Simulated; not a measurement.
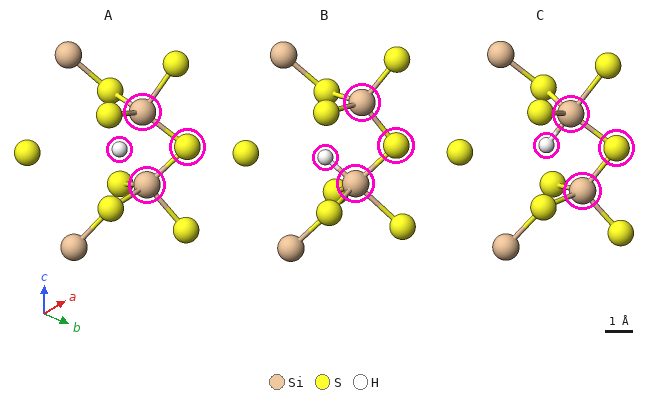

3 geometries from a converged minimum-energy path of a defect cell of composition Si8HS16 (cell charge −1) (25 atoms in the cell), shuffled. The picture is a ball-and-stick view of the atoms within 4.1 Å of the middle of the path, seen from a free direction. The atoms that move most are ringed. Bonds to atoms that aren't drawn are left out.

The calculation used DFT PBE, scalar-relativistic, plane waves, PAW. Run with plane-wave cutoff 420 eV; k-point mesh 2 × 2 × 2; Gaussian smearing 0.02 eV; 3 movable images; climbing image.

Q: Which of them lies highest in energy?

A: A. In order along the path, whose images run from 0 to 4: B (image 0, 0.000 eV), A (image 2, +0.182 eV), C (image 3, +0.091 eV). The H atom travels furthest, 0.95 Å from end to end, roughly along [1 −1 0], on a path that bends up to 0.42 Å away from the straight line. It doesn't move alone: Si (0.60 Å), Si (0.60 Å) move with it. Breaking: H–Si (1.50 → 2.72 Å). Forming: H–Si (2.72 → 1.50 Å).

Limits of the set-up: the periodic images lie only 8.0 Å apart, so the values are limited by the cell's size; the cell is charged, on a uniform background, and energies carry no finite-size correction.

The run took 2.2 min on 4 threads of Intel(R) Xeon(R) Platinum 8259CL CPU @ 2.50GHz (Skylake/Cascade Lake), on a shared host, peak memory 1.7 GiB.
